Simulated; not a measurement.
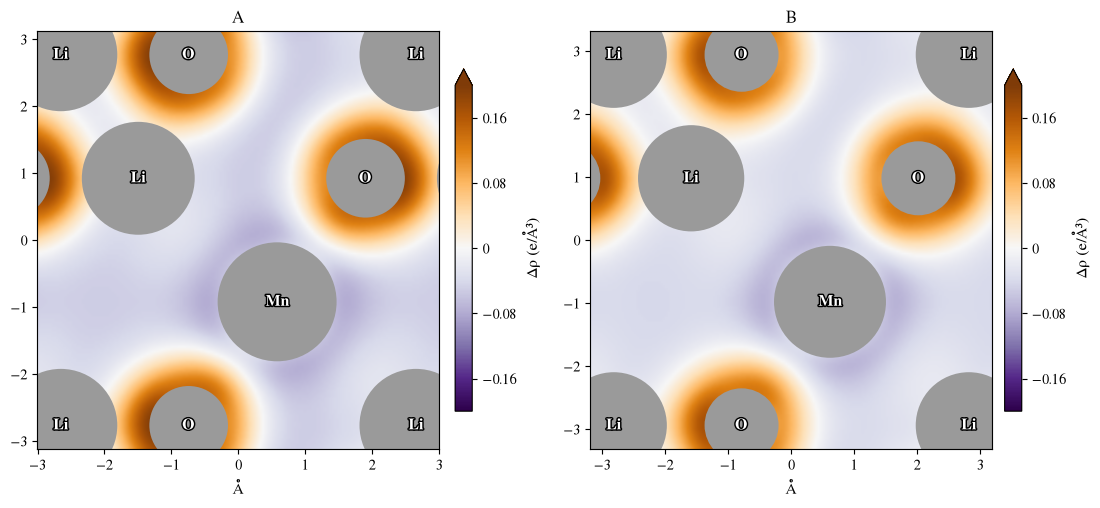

Li₂MnO₂: deformation density on the (110) plane of the conventional cell at two volumes, with the same fractional coordinates and one colour scale. Grey discs cover the cores.

Space group P-3m1; not relaxed (largest force 0.9 eV/Å); spin-polarised. Effective Hubbard U: 3.9 eV on Mn d.

Level of theory: DFT PBE+U, scalar-relativistic, plane waves, PAW.

### How do the two volumes compare, and how does the bonding charge respond?

B is the larger cell: B has 120 % of the volume of A.
- From A to B, Mn–O goes from 2.27 to 2.41 Å, and Δρ at its midpoint stays at about zero.
- The pressure is 2 GPa in A and −12 GPa in B.
- Bader charges in A: Li +0.86, Mn +1.41 and O −1.56 e; in B: Li +0.87, Mn +1.40 and O −1.57 e.
- The rearranged charge is 0.21 e an atom in A and 0.22 e in B.
- The net moment is 5.00 μB a cell in A and 5.00 μB in B.
- The scaled cell isn't relaxed: forces reach 0.7 eV/Å.

Run times: of two timed runs behind this (inputs of 5 atoms), the shorter needed 37 s of wall time and the longer 38 s, on 2 threads of Arm Neoverse N1. The hosts were shared, so the times are rough. The program was a development build.
